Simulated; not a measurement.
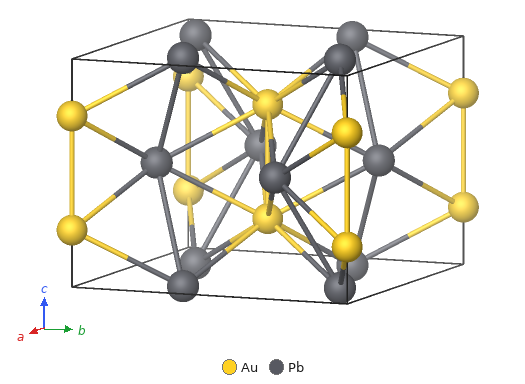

Shown here is a ball-and-stick view of the crystal, taken slightly off an axis. The conventional unit cell is drawn as a box.

> Formula?

Pb₂Au. The cell holds 8 Pb, 4 Au, counting shared atoms by their share.

> What kind of lattice is this?

Body-centred tetragonal.

> Which of the 230 space groups is it?

I4/mcm (No. 140), with Au on 4a and Pb on 8h.

The picture shows a structure as deposited in the Crystallography Open Database, scaled to 100.2 % of the listed volume; the geometry isn't optimised. It was run through an electronic-structure code as a DFT input.

The run behind this (6 atoms in its input) took 1.7 min of wall time on one thread (processor not recorded). The program was a development build.
